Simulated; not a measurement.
Geometry relaxation of Sn8O (part 2 of 2)

Continued. System: Sn8O (slab, 9 atoms in the cell). Method: DFT PBEsol, scalar-relativistic, plane waves, PAW, no spin polarisation; cutoff 420 eV, 6×5×1 k-mesh, Gaussian smearing of 0.1 eV. The structure derives from an entry of the Crystallography Open Database. The input holds or restrains some coordinates. It belongs to a series of runs on one base structure; here: O over the place (0/6, 3/6) of the surface cell, its height relaxed.

Geometry of the input (Å; fractional positions):
```
4.6256  0.0000  0.0000
0.0000  6.5416  0.0000
0.0000  0.0000  25.9384
Sn 0.5000  0.0000  0.3277
Sn 0.0000  0.2500  0.3277
Sn 0.0000  0.5000  0.4169
Sn 0.5000  0.7500  0.4169
Sn 0.5000  -0.0008  0.5078
Sn 0.0000  0.2508  0.5078
Sn 0.0000  0.5006  0.5966
Sn 0.5000  0.7494  0.5966
O  0.0000  1.0006  0.5589
```

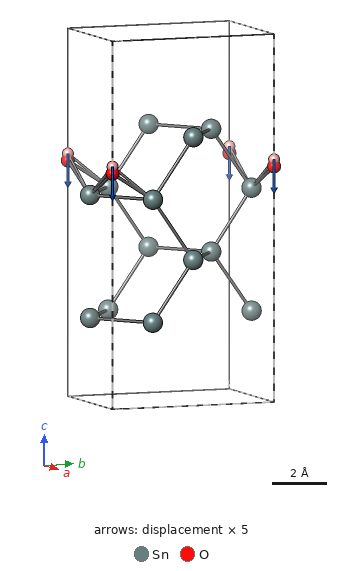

Fig. 1: Start (faint) and end (solid) with the displacements as blue arrows, magnified 5 times (ball-and-stick view of the cell of the calculation, with the vacuum cut short, seen slightly off an axis). The energy falls by 10.8 meV per atom in 4 geometry steps. The largest force component left free by the constraints goes from 0.61 to 0.0026 eV/Å. The atom that moves furthest is O9 (0.26 Å). Sn stays in place. The cell doesn't change. Among the contacts that change: Sn6–O9 2.106 → 1.950 Å, Sn5–O9 2.666 → 2.544 Å. Among the angles that change: O9–Sn5–O9 120.4° → 130.7°, Sn5–O9–Sn5 120.4° → 130.7°, Sn3–Sn6–O9 163.7° → 157.6°. (Atoms are counted from 1 in the order of the input.)

```
WARN: The output density's exchange-correlation potential varies sharply where the density is thin. Do not read a vacuum level from v_tot or v_xc, or from such a field of the output density. On a cell that repeats whose density bears no net charge and no dipole along the vacuum's axis use v_es (v_loc + v_h of the components); under efield.dipole_correction with no amplitude use v_es + v_field, which holds any external_charges[].barrier, or the levels of the report's work_function block, which leave it out; under a non-zero efield.amplitude the vacuum is tilted and has no level; on a cell that repeats and bears such a dipole with no correction it is tilted too, and efield.dipole_correction with no amplitude gives each side of its ramp a level where efield: is served; in a cell that repeats whose density bears a net charge (total_charge, or a fill off its count) it is curved and has none; of a slab under crystal.periodic whose density bears no net charge use v_es, which has a level on each side, short of where the two are joined; of another it falls or rises all the way out and has none; of a slab beside external_charges read slab_vacuum_level instead, which it has where they leave it neutral. The grid or the basis barely resolves most such structure, and the values can differ between equally converged runs; as a rule a tighter scf.convergence.dr2_threshold does not remove it. Where the density itself ripples (under the LDA too) a higher basis.ecutwfc lessens it. The files hold the spikes' plane waves up to the density's cutoff. Files: v_tot_of_output_density and the like, and their columns of v_z.tsv (output.write_potential); v_xc_of_output_density and the like, and their columns of v_comp_z.tsv (output.write_potential_components). Measured: with its Gaussian average of σ = 0.25 Å subtracted twice, the exchange-correlation potential is over 0.1 eV at 2 of the grid points where the equally averaged density (valence and model cores) is under 1e-3 e/Å³, and 0.104 eV at the most among them, at an averaged density of 8.6e-4 e/Å³. The input density's (outcome.potential() and, of a run that writes arrays, v_tot and v_xc) is over 0.1 eV, so measured, at 2 points of its own thin density, 0.103 eV at the most. See output.write_potential in the manual, Limitations
SCF converged after 2 iterations
Free energy (F): -48153.360587 eV
Harris-Foulkes:  -48153.360587 eV  (|F-HF|=3.36e-8)
Internal energy: -48153.313856 eV  (E = F + TS)
E sigma→0 (E₀):  -48153.337222 eV
Entropy (-TS):   -0.046731 eV (-5.192 meV/atom)
Fermi energy:    -0.165119 eV
Dipole field:    D = 0.003444 V/Å  (p = 0.014939 e·Å, saw-weighted, corrected)
Work function:   Φ+ = 4.3194 eV   Φ− = 4.4087 eV
Levels:          The Fermi level and band energies are counted from a zero that moves with the ramp; work functions are not
--- Per-component energies (eV) ---
  E_band       = -1903.792448
  E_kinetic    = 1668.747928
  E_local      = -86259.777427  (includes V_loc(G=0)·N_el)
  E_nonlocal   = -195.173822
  E_hartree    = 43308.371555
  E_xc         = -3102.215592
  E_vxc        = -862.445557  (∫ρ·V_xc dr)
  E_paw        = -32671.868931  (= ΣΔE_a)
  E_vpaw       = -2871.817841  (= ΣTr[D̂ρ^β])
  E_aug_tail   = 0.002314  (compensation charges beyond the density's cutoff)
  E_efield     = 0.000026  (sawtooth field / dipole correction)
  E_vefield    = -0.047017  (∫n·V_field dr)
  E_ewald      = 29096.286088
  E_core_change = 2.314006  (= ΣΔE_core)
  E_smearing   = -0.046731  (= −TS)
  E_closure    = 0.000000  (closes the sum)
  Σ components = -48153.360587   (vs F -48153.360587, Δ=0.00e0)
--- Forces (eV/Å), atoms counted from 1 ---
  atom   1  Sn     0.00000000     0.11195249     0.05085981
  atom   2  Sn     0.00000000    -0.04980195    -0.25523347
  atom   3  Sn     0.00000000    -0.10061193    -0.19211554
  atom   4  Sn     0.00000000    -0.00982795     0.06138534
  atom   5  Sn     0.00000000    -0.75965246     0.40818454
  atom   6  Sn     0.00000000     2.08496317    -0.32623702
  atom   7  Sn     0.00000000     0.25840370     0.21235381
  atom   8  Sn     0.00000000    -0.11161683     0.04342251
  atom   9  O      0.00000000    -1.42378539    -0.00261482
  max |Σ_I F_I| component: 2.28e-5 eV/Å
--- Band table (eV; the first three rows and the last of 12) ---
  k-point 0: bands = ["-22.0684", "-21.8381", "-21.7887", "-21.7299", "-21.7191", "-21.6710", "-21.6591", "-21.6522", "-21.6142", "-21.5668", "-21.5562", "-21.5311", "-21.5121", "-21.5101", "-21.5096", "-21.4739", "-21.4303", "-21.4095", "-21.4067", "-21.3919", "-21.3725", "-21.3530", "-21.3499", "-21.3451", "-21.3147", "-21.2961", "-21.2728", "-21.2725", "-21.2677", "-21.2499", "-21.2185", "-21.1962", "-21.1958", "-21.1670", "-21.1541", "-21.1055", "-21.0924", "-21.0917", "-21.0818", "-20.9924", "-17.7555", "-9.9660", "-9.0268", "-8.3800", "-7.7204", "-7.1279", "-6.0912", "-4.6862", "-4.1861", "-3.6954", "-3.2448", "-2.5028", "-2.3455", "-1.7806", "-1.7686", "-1.1701", "-0.8260", "-0.4949", "-0.1642", "0.5685", "0.6882", "1.0667", "1.1494", "1.7500", "1.9024", "2.0628", "2.5533", "2.8004", "3.5299", "3.5950", "3.7869"]
  k-point 1: bands = ["-22.0684", "-21.8374", "-21.7862", "-21.7278", "-21.7142", "-21.6761", "-21.6641", "-21.6519", "-21.6155", "-21.5726", "-21.5584", "-21.5336", "-21.5208", "-21.5038", "-21.5031", "-21.4690", "-21.4298", "-21.4108", "-21.4086", "-21.3887", "-21.3717", "-21.3560", "-21.3445", "-21.3416", "-21.3151", "-21.2961", "-21.2809", "-21.2764", "-21.2701", "-21.2376", "-21.2126", "-21.1970", "-21.1952", "-21.1684", "-21.1559", "-21.1075", "-21.0964", "-21.0891", "-21.0826", "-20.9931", "-17.7544", "-9.8639", "-9.0341", "-8.4267", "-8.2441", "-6.5807", "-5.8975", "-4.6706", "-4.6097", "-3.8923", "-3.0056", "-2.5407", "-2.1879", "-1.6796", "-1.6593", "-0.9251", "-0.9031", "-0.5921", "-0.0695", "0.4056", "0.6265", "0.6464", "1.2690", "1.4919", "1.8337", "2.2354", "2.5130", "3.0892", "3.2953", "3.9058", "3.9490"]
  k-point 2: bands = ["-22.0684", "-21.8362", "-21.7818", "-21.7222", "-21.7017", "-21.6874", "-21.6772", "-21.6518", "-21.6148", "-21.5791", "-21.5620", "-21.5374", "-21.5348", "-21.4968", "-21.4870", "-21.4685", "-21.4286", "-21.4125", "-21.4104", "-21.3833", "-21.3733", "-21.3594", "-21.3370", "-21.3333", "-21.3150", "-21.2959", "-21.2890", "-21.2835", "-21.2746", "-21.2230", "-21.2021", "-21.1985", "-21.1941", "-21.1708", "-21.1606", "-21.1112", "-21.0995", "-21.0881", "-21.0838", "-20.9943", "-17.7527", "-9.5955", "-9.0816", "-8.8247", "-8.4647", "-5.9878", "-5.4093", "-5.1646", "-4.6447", "-4.3874", "-3.0468", "-2.5130", "-1.5851", "-1.4632", "-1.2473", "-1.0498", "-0.8786", "-0.5918", "-0.2337", "-0.0317", "0.2383", "0.6416", "1.0952", "1.4718", "1.7644", "2.1882", "2.8533", "3.2974", "3.5608", "4.0250", "4.0430"]
  k-point 11: bands = ["-22.0531", "-21.8429", "-21.8197", "-21.7206", "-21.6746", "-21.6694", "-21.6501", "-21.6224", "-21.6121", "-21.5724", "-21.5647", "-21.5288", "-21.5173", "-21.5147", "-21.4748", "-21.4558", "-21.4510", "-21.4452", "-21.4131", "-21.3923", "-21.3699", "-21.3572", "-21.3566", "-21.3298", "-21.3265", "-21.3040", "-21.2868", "-21.2745", "-21.2524", "-21.2340", "-21.2265", "-21.2261", "-21.1984", "-21.1751", "-21.1205", "-21.1185", "-21.1128", "-21.0969", "-21.0192", "-21.0182", "-17.7098", "-8.8623", "-8.6008", "-7.8697", "-7.7668", "-6.6804", "-6.5955", "-6.3761", "-6.1211", "-3.8162", "-3.5506", "-3.3874", "-2.5580", "-2.0778", "-1.7604", "-1.7093", "-1.1478", "-0.9101", "-0.7019", "-0.1772", "0.2858", "0.9206", "1.7662", "2.0069", "2.6584", "2.9717", "3.2996", "3.6044", "4.0317", "4.3001", "4.3226"]
--- Relaxed structure (5 steps of the walk, 5 accepted, 0 SCFs on fresh bases) ---
  F+E_penalty+E_count = -48153.36058724 eV   max|allowed force component| = 2.615e-3 eV/Å
  atoms:
    - { symbol: Sn, position: [0.5, 0.0, 0.32769984369999994] }
    - { symbol: Sn, position: [0.0, 0.25, 0.32769984369999994] }
    - { symbol: Sn, position: [0.0, 0.5, 0.41686466599999994] }
    - { symbol: Sn, position: [0.5, 0.75, 0.41686466599999994] }
    - { symbol: Sn, position: [0.5, -0.0008212281, 0.5077593929999998] }
    - { symbol: Sn, position: [0.0, 0.2508212281, 0.5077593929999998] }
    - { symbol: Sn, position: [0.0, 0.5006201598, 0.5966396218999999] }
    - { symbol: Sn, position: [0.5, 0.7493798402, 0.5966396218999999] }
    - { symbol: O, position: [0.0, 1.0006201598, 0.5486495218423418] }
```

## Trajectory as extended XYZ (Å, eV, eV/Å), 5 frames, from step=1 to step=5
```
9
Lattice="4.6256 0.0000 0.0000 0.0000 6.5416 0.0000 0.0000 0.0000 25.9384" Properties=species:S:1:pos:R:3:forces:R:3 step=1 energy=-48153.26316
Sn    2.3128    0.0000    8.5000    0.0000   0.1530   0.0867
Sn    0.0000    1.6354    8.5000    0.0000  -0.0708  -0.1955
Sn    0.0000    3.2708   10.8128    0.0000  -0.0527  -0.2504
Sn    2.3128    4.9062   10.8128    0.0000   0.0408   0.0098
Sn    2.3128   -0.0054   13.1705    0.0000  -0.4624   0.2798
Sn    0.0000    1.6408   13.1705    0.0000   0.2680   0.5215
Sn    0.0000    3.2748   15.4759    0.0000   0.1399   0.1019
Sn    2.3128    4.9021   15.4759    0.0000   0.0891   0.0569
O     0.0000    6.5456   14.4959    0.0000  -0.1050  -0.6103
9
Lattice="4.6256 0.0000 0.0000 0.0000 6.5416 0.0000 0.0000 0.0000 25.9384" Properties=species:S:1:pos:R:3:forces:R:3 step=2 energy=-48153.31403
Sn    2.3128    0.0000    8.5000    0.0000   0.1391   0.0767
Sn    0.0000    1.6354    8.5000    0.0000  -0.0633  -0.2287
Sn    0.0000    3.2708   10.8128    0.0000  -0.0721  -0.2277
Sn    2.3128    4.9062   10.8128    0.0000   0.0242   0.0302
Sn    2.3128   -0.0054   13.1705    0.0000  -0.5624   0.3404
Sn    0.0000    1.6408   13.1705    0.0000   0.7573   0.2949
Sn    0.0000    3.2748   15.4759    0.0000   0.1931   0.1436
Sn    2.3128    4.9021   15.4759    0.0000  -0.0037   0.0533
O     0.0000    6.5456   14.4039    0.0000  -0.4122  -0.4826
9
Lattice="4.6256 0.0000 0.0000 0.0000 6.5416 0.0000 0.0000 0.0000 25.9384" Properties=species:S:1:pos:R:3:forces:R:3 step=3 energy=-48153.35971
Sn    2.3128    0.0000    8.5000    0.0000   0.1084   0.0469
Sn    0.0000    1.6354    8.5000    0.0000  -0.0480  -0.2552
Sn    0.0000    3.2708   10.8128    0.0000  -0.1030  -0.1890
Sn    2.3128    4.9062   10.8128    0.0000  -0.0143   0.0643
Sn    2.3128   -0.0054   13.1705    0.0000  -0.7841   0.4120
Sn    0.0000    1.6408   13.1705    0.0000   2.3015  -0.4227
Sn    0.0000    3.2748   15.4759    0.0000   0.2628   0.2201
Sn    2.3128    4.9021   15.4759    0.0000  -0.1208   0.0409
O     0.0000    6.5456   14.2089    0.0000  -1.6029   0.0827
9
Lattice="4.6256 0.0000 0.0000 0.0000 6.5416 0.0000 0.0000 0.0000 25.9384" Properties=species:S:1:pos:R:3:forces:R:3 step=4 energy=-48153.36059
Sn    2.3128    0.0000    8.5000    0.0000   0.1119   0.0508
Sn    0.0000    1.6354    8.5000    0.0000  -0.0498  -0.2552
Sn    0.0000    3.2708   10.8128    0.0000  -0.1006  -0.1922
Sn    2.3128    4.9062   10.8128    0.0000  -0.0098   0.0614
Sn    2.3128   -0.0054   13.1705    0.0000  -0.7597   0.4082
Sn    0.0000    1.6408   13.1705    0.0000   2.0849  -0.3262
Sn    0.0000    3.2748   15.4759    0.0000   0.2584   0.2123
Sn    2.3128    4.9021   15.4759    0.0000  -0.1116   0.0434
O     0.0000    6.5456   14.2311    0.0000  -1.4238  -0.0026
9
Lattice="4.6256 0.0000 0.0000 0.0000 6.5416 0.0000 0.0000 0.0000 25.9384" Properties=species:S:1:pos:R:3:forces:R:3 step=5 energy=-48153.36059
Sn    2.3128    0.0000    8.5000    0.0000   0.1120   0.0509
Sn    0.0000    1.6354    8.5000    0.0000  -0.0498  -0.2552
Sn    0.0000    3.2708   10.8128    0.0000  -0.1006  -0.1921
Sn    2.3128    4.9062   10.8128    0.0000  -0.0098   0.0614
Sn    2.3128   -0.0054   13.1705    0.0000  -0.7597   0.4082
Sn    0.0000    1.6408   13.1705    0.0000   2.0850  -0.3262
Sn    0.0000    3.2748   15.4759    0.0000   0.2584   0.2124
Sn    2.3128    4.9021   15.4759    0.0000  -0.1116   0.0434
O     0.0000    6.5456   14.2311    0.0000  -1.4238  -0.0026
```

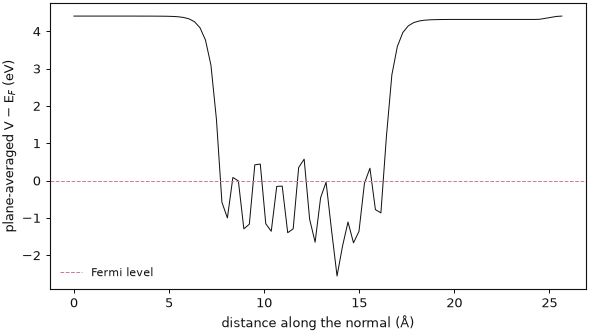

Fig. 2: Plane average of the electrostatic potential energy of an electron across the cell, from the Fermi level. The vacuum level lies 4.32 eV above the Fermi level on the upper side and 4.41 eV on the lower.

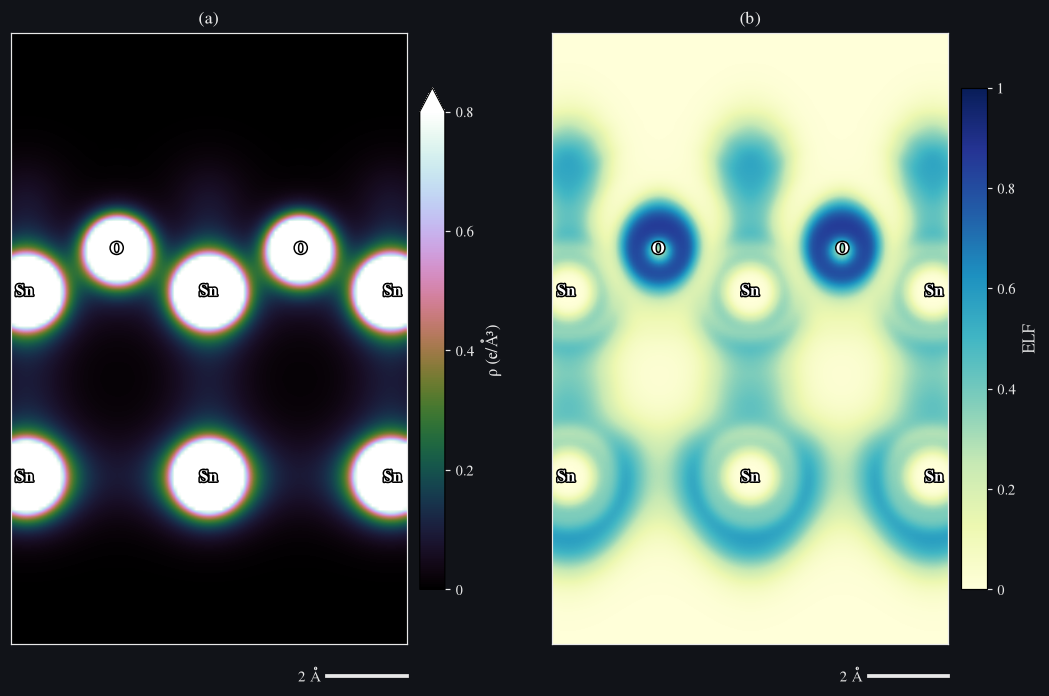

Fig. 3: (a) valence charge density (pseudo); (b) electron localisation function on the (010) plane of the calculation cell, a cut from vacuum to vacuum. Atoms in the plane: Sn and O. The density dies away to nearly zero in the vacuum. The fields are those of the smooth PAW valence density.

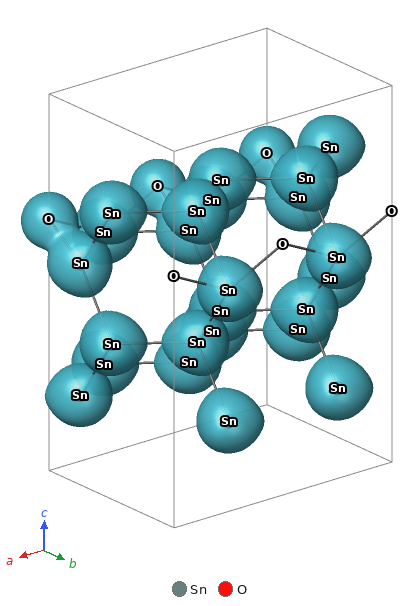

Fig. 4: Isosurface of the valence pseudo-density at 0.4 e/Å³ (cyan), seen at an oblique angle. Sticks mark near contacts. At this value the density breaks into separate islands; it holds about 75 % of the electrons treated as valence (semicore included). It is pinched off along the Sn–Sn (2.83 Å) and Sn–Sn (2.87 Å) contacts. On the grid the lowest density along these lines, outside the cores, is 0.85 e/Å³ (Sn–O, 1.95 Å), 0.34 e/Å³ (Sn–Sn, 2.83 Å) and 0.31 e/Å³ (Sn–Sn, 2.87 Å).

A run of the PBEsol relaxation behind this (9 atoms in its input) took 3.9 min (wall time) on 2 threads of Intel Xeon Platinum 8259CL (Skylake/Cascade Lake), with a peak memory of 1.3 GiB. Command: `dft run input.yaml --threads 2 --pin off --max-ram 5120MiB --backend cpu --events-out ev --progress --plain --runs-dir out`. The host was shared, so the time is rough. The program was a development build.
